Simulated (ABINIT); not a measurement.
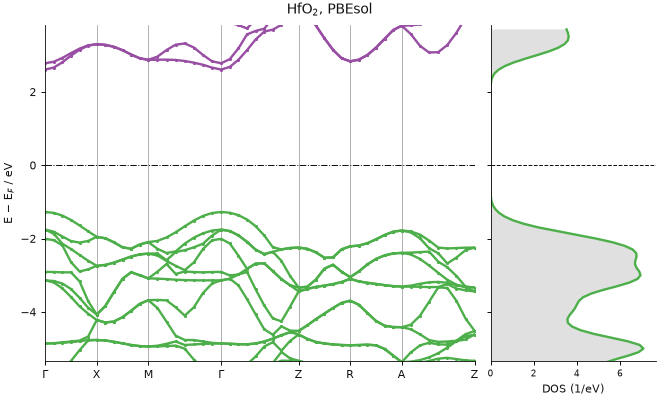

Band structure and density of states. Energies are counted from the Fermi level. The path runs straight from each named point to the next. The DOS curve is built from the levels of the k mesh with Gaussians 0.55 eV wide, which also blur the band edges; ripples of that width can come from the mesh.

Q: What lattice type does the k path imply?

A: A primitive tetragonal lattice: the path Γ–X–M–Γ–Z–R–A–Z runs through the special points of its Brillouin zone.

System: rutile-type HfO$_{2}$, space group P4_2/mnm, 6 atoms in the cell.

```xyz
6
Lattice="4.8135 0.0000 0.0000 0.0000 4.8135 0.0000 0.0000 0.0000 3.2054" Properties=species:S:1:pos:R:3 pbc="T T T"
Hf    2.4068    2.4068    1.6027
Hf    0.0000    0.0000    0.0000
O     3.8751    0.9384    1.6027
O     3.3452    3.3452    0.0000
O     1.4683    1.4683    0.0000
O     0.9384    3.8751    1.6027
```

Computed with ABINIT: PBEsol, JTH PAW PBE v2.0, no spin polarisation, no spin-orbit coupling, 6×6×8 k mesh, 626 eV cutoff, Fermi-Dirac smearing of 0.05 eV.

Q: Is there a gap? Give its size, its kind and where the band edges lie.

A: The material is gapped. The gap along this path is 3.88 eV and direct: both edges lie at Γ.

Q: How many bands meet at the valence-band top?

A: The top valence level at Γ is a single band, not degenerate (spin aside).

Q: What are the direct gaps at Γ, X and R?

A: The direct gaps are 3.88 eV at Γ, 5.25 eV at X and 5.04 eV at R.

The PAW data sets were made with another functional. Spin-orbit coupling is left out, which matters for Hf. LDA, GGA and most meta-GGA functionals understate gaps. The usual form of HfO2 is monoclinic.

A run of the PBEsol band structure behind this (6 atoms in its input) needed 5 min of wall time on one thread of Intel Xeon Platinum 8375C (Ice Lake). The command was `abinit run.abi > log 2>&1`. The host was shared with other jobs, which can slow a run.
